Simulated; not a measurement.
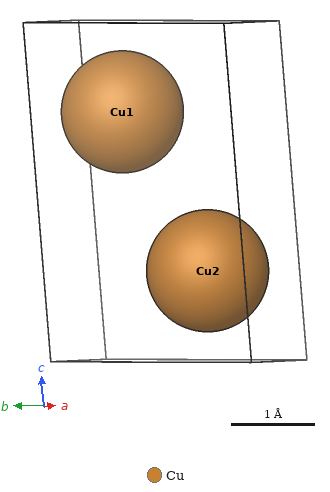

**Figure 1.** The input geometry of the first run (spheres-only view of the cell of the calculation, set on other vectors, seen at an oblique angle; atoms are numbered from 1 in the order of the input). An atom can appear more than once, as a periodic image.

## What a change does: single-point calculation on Cu

System: Cu (P2₁/m, 2 atoms in the cell).
Method of the first run: DFT, PBE, plane waves, PAW, PAW set soft_1, Ueff = 8 eV on Cu d, no spin polarisation.

The structure derives from a Materials Project entry. Text and figures count atoms from 1; the logs count them from 0 in places.

## Input, the first run
```yaml
crystal:
  lattice:
    - [1.2634141204, -4.1115037498, 0.0]
    - [1.2634141204, 4.1115037498, 0.0]
    - [0.0, 0.0, 2.5142119659]
  atoms:
    - { symbol: Cu, position: [0.0210080975, 0.7529377565, 0.25] }
    - { symbol: Cu, position: [0.9789919025, 0.2470622435, 0.75] }
kpoints:
  mp_grid: { grid: [18, 18, 18] }
hamiltonian:
  xc: pbe
  pseudopotentials: { kind: paw, paw: { folder: soft_1 } }
  hubbard: { sites: [{ species: Cu, l: d, u_eff: 8.0 }], double_counting: fll }
scf:
  occupations: { method: gaussian, width: 0.15 }
output:
  forces: true
  eigenvalues: true
  stress: true
```

Command:
```bash
dft run input.yaml --threads 2 --pin off --max-ram 4096MiB --backend cpu --events-out ev --progress --plain --runs-dir out
```

Hardware: 2 threads of Arm Neoverse N1, 98 GiB of memory available, shared host.

## Output, shortened to warnings, some set-up lines, iterations and results (the first run)
```
Basis set: ecut = 420 eV, 521 PW (Γ), exchange–correlation on 60×60×36 points (8 copies of the dense FFT grid, shifted against one another)
Symmetry: 4 space group operations
k-points: 1640 of 5832
Initial density: superposition of atomic densities (chi_scale 0.1, normalization cell)
[...]
SCF iter   1: F=—  HF=-13249.467950 eV  |F-HF|=—  |Δ(HF+E_count)|=         —  Δρ=1.26e-1  dr2=2.61e0  ethr=3.10e-3  ⟨swp⟩=4.0  Hψ=130923  notcnv=0
SCF iter   2: F=—  HF=-13249.066668 eV  |F-HF|=—  |Δ(HF+E_count)|=   4.01e-1  Δρ=2.44e-2  dr2=6.94e-2  ethr=3.10e-3  ⟨swp⟩=2.1  Hψ=75873  notcnv=0  defer=283
SCF iter   3: F=—  HF=-13248.903975 eV  |F-HF|=—  |Δ(HF+E_count)|=   1.63e-1  Δρ=2.09e-2  dr2=9.64e-2  ethr=1.83e-4  ⟨swp⟩=2.0  Hψ=80964  notcnv=0  defer=283
SCF iter   4: F=—  HF=-13248.880153 eV  |F-HF|=—  |Δ(HF+E_count)|=   2.38e-2  Δρ=5.55e-3  dr2=2.35e-3  ethr=1.83e-4  ⟨swp⟩=2.1  Hψ=57951  notcnv=0  defer=283
SCF iter   5: F=—  HF=-13248.887489 eV  |F-HF|=—  |Δ(HF+E_count)|=   7.34e-3  Δρ=4.38e-3  dr2=3.67e-3  ethr=6.19e-6  ⟨swp⟩=2.0  Hψ=61522  notcnv=0  defer=283
SCF iter   6: F=—  HF=-13248.887906 eV  |F-HF|=—  |Δ(HF+E_count)|=   4.17e-4  Δρ=4.19e-4  dr2=2.35e-5  ethr=6.19e-6  ⟨swp⟩=2.0  Hψ=55350  notcnv=0  defer=283
SCF iter   7: F=—  HF=-13248.887902 eV  |F-HF|=—  |Δ(HF+E_count)|=   3.86e-6  Δρ=1.10e-4  dr2=1.95e-6  ethr=6.17e-8  ⟨swp⟩=2.0  Hψ=55179  notcnv=0  defer=283
SCF iter   8: F=-13248.887902 eV  HF=-13248.887902 eV  |F-HF|=7.48e-9  |Δ(HF+E_count)|=   4.44e-7  Δρ=1.55e-5  dr2=3.97e-8  ethr=2.63e-10  ⟨swp⟩=3.0  Hψ=137467  notcnv=0
SCF 1 converged in 8 iterations: F = -13248.887902 eV  dr2 = 3.97e-8
SCF converged after 8 iterations
Free energy (F): -13248.887902 eV
Harris-Foulkes:  -13248.887902 eV  (|F-HF|=7.48e-9)
Internal energy: -13248.882345 eV  (E = F + TS)
E sigma→0 (E₀):  -13248.885124 eV
Entropy (-TS):   -0.005557 eV (-2.779 meV/atom)
Fermi energy:    13.859818 eV
--- Per-component energies (eV) ---
  E_band       = -856.210036
  E_kinetic    = 524.807959
  E_local      = -9554.912114  (includes V_loc(G=0)·N_el)
  E_nonlocal   = 1802.545826
  E_hartree    = 4069.338058
  E_xc         = -135.646770
  E_vxc        = -175.024708  (∫ρ·V_xc dr)
  E_hubbard    = 0.736028  (on-site DFT+U / exact-exchange correction)
  E_vhub       = -77.784412  (the Hubbard potential's part of the band-sum identity)
  E_paw        = -3647.257255  (= ΣΔE_a)
  E_vpaw       = -1514.545641  (= ΣTr[D̂ρ^β])
  E_aug_tail   = 0.001899  (compensation charges beyond the density's cutoff)
  E_ewald      = -6308.495975
  E_smearing   = -0.005557  (= −TS)
  E_closure    = -0.000000  (closes the sum)
  Σ components = -13248.887902   (vs F -13248.887902, Δ=0.00e0)
--- Forces (eV/Å), atoms counted from 1 ---
  atom   1  Cu     0.33769597     0.81047796     0.00000000
  atom   2  Cu    -0.33769597    -0.81047796     0.00000000
  max |Σ_I F_I| component: 1.11e-16 eV/Å
--- Stress (GPa, compression-positive) ---
       -3.680216       7.749184       0.000000
        7.749184       3.488564       0.000000
        0.000000       0.000000       4.058766
  P = ⅓ Tr σ = 1.2890 GPa (12.890 kbar)
Occupation matrices written to [file]
```

The input of the second run differs as follows (lines with − go, lines with + come):
```diff
+basis:
+  ecutwfc: 520.0
-  hubbard: { sites: [{ species: Cu, l: d, u_eff: 8.0 }], double_counting: fll }
```

What does this change do to the results?

The total energies belong to different models, so their difference says nothing on which is more stable or more accurate. The pressure goes from 1.29 to −2.34 GPa. The largest force goes from 0.878 to 0.909 eV/Å. The number of SCF iterations is the same. The plane waves at Γ go from 521 to 715.

## Output, shortened to warnings, some set-up lines, iterations and results (the second run)
```
Basis set: ecut = 520 eV, 715 PW (Γ), exchange–correlation on 64×64×40 points (8 copies of the dense FFT grid, shifted against one another)
Symmetry: 4 space group operations
k-points: 1640 of 5832
Initial density: superposition of atomic densities (chi_scale 0.1, normalization cell)
[...]
SCF iter   1: F=—  HF=-13251.634883 eV  |F-HF|=—  |Δ(HF+E_count)|=         —  Δρ=2.47e-1  dr2=9.71e0  ethr=3.10e-3  ⟨swp⟩=3.9  Hψ=132280  notcnv=0
SCF iter   2: F=—  HF=-13250.383789 eV  |F-HF|=—  |Δ(HF+E_count)|=    1.25e0  Δρ=1.14e-1  dr2=2.32e0  ethr=3.10e-3  ⟨swp⟩=2.0  Hψ=73035  notcnv=0  defer=207
SCF iter   3: F=—  HF=-13250.012779 eV  |F-HF|=—  |Δ(HF+E_count)|=   3.71e-1  Δρ=4.09e-2  dr2=2.99e-1  ethr=3.10e-3  ⟨swp⟩=2.0  Hψ=54080  notcnv=0  defer=207
SCF iter   4: F=—  HF=-13249.956323 eV  |F-HF|=—  |Δ(HF+E_count)|=   5.65e-2  Δρ=3.35e-3  dr2=2.40e-3  ethr=7.87e-4  ⟨swp⟩=2.0  Hψ=57065  notcnv=0  defer=228
SCF iter   5: F=—  HF=-13249.958891 eV  |F-HF|=—  |Δ(HF+E_count)|=   2.57e-3  Δρ=1.97e-3  dr2=2.70e-3  ethr=6.30e-6  ⟨swp⟩=2.0  Hψ=64474  notcnv=0  defer=228
SCF iter   6: F=—  HF=-13249.958051 eV  |F-HF|=—  |Δ(HF+E_count)|=   8.40e-4  Δρ=6.99e-4  dr2=7.53e-5  ethr=6.30e-6  ⟨swp⟩=2.0  Hψ=53634  notcnv=0  defer=228
SCF iter   7: F=—  HF=-13249.958034 eV  |F-HF|=—  |Δ(HF+E_count)|=   1.68e-5  Δρ=4.12e-5  dr2=1.57e-7  ethr=1.98e-7  ⟨swp⟩=2.0  Hψ=51159  notcnv=0  defer=228
SCF iter   8: F=-13249.958035 eV  HF=-13249.958035 eV  |F-HF|=1.49e-8  |Δ(HF+E_count)|=   9.18e-7  Δρ=1.57e-5  dr2=3.51e-8  ethr=2.63e-10  ⟨swp⟩=5.7  Hψ=167579  notcnv=0
SCF 1 converged in 8 iterations: F = -13249.958035 eV  dr2 = 3.51e-8
SCF converged after 8 iterations
Free energy (F): -13249.958035 eV
Harris-Foulkes:  -13249.958035 eV  (|F-HF|=1.49e-8)
Internal energy: -13249.950766 eV  (E = F + TS)
E sigma→0 (E₀):  -13249.954400 eV
Entropy (-TS):   -0.007270 eV (-3.635 meV/atom)
Fermi energy:    14.323690 eV
--- Per-component energies (eV) ---
  E_band       = -804.393065
  E_kinetic    = 521.772269
  E_local      = -9511.737750  (includes V_loc(G=0)·N_el)
  E_nonlocal   = 1785.962016
  E_hartree    = 4033.957338
  E_xc         = -136.601274
  E_vxc        = -176.299064  (∫ρ·V_xc dr)
  E_paw        = -3634.808109  (= ΣΔE_a)
  E_vpaw       = -1492.029735  (= ΣTr[D̂ρ^β])
  E_aug_tail   = 0.000719  (compensation charges beyond the density's cutoff)
  E_ewald      = -6308.495975
  E_smearing   = -0.007270  (= −TS)
  E_closure    = -0.000000  (closes the sum)
  Σ components = -13249.958035   (vs F -13249.958035, Δ=0.00e0)
--- Forces (eV/Å), atoms counted from 1 ---
  atom   1  Cu     0.34915096     0.83895653     0.00000000
  atom   2  Cu    -0.34915096    -0.83895653     0.00000000
  max |Σ_I F_I| component: 0.00e0 eV/Å
--- Stress (GPa, compression-positive) ---
       -6.492763       7.982609       0.000000
        7.982609      -0.328262       0.000000
        0.000000       0.000000      -0.187543
  P = ⅓ Tr σ = -2.3362 GPa (-23.362 kbar)
```

## The two runs side by side

| quantity | the first run | the second run |
| --- | --- | --- |
| outcome | converged | converged |
| free energy per atom (eV) | −6624.4440 | −6624.9790 |
| energy per atom, smearing taken to zero (eV) | −6624.4426 | −6624.9772 |
| gap on the mesh (eV) | 0.00 | 0.00 |
| pressure (GPa) | 1.29 | −2.34 |
| largest force (eV/Å) | 0.878 | 0.909 |
| SCF iterations | 8 | 8 |
| irreducible k-points | 1640 | 1640 |
| plane waves at Γ | 521 | 715 |
| wall time (shared host) | 76 s | 62 s |
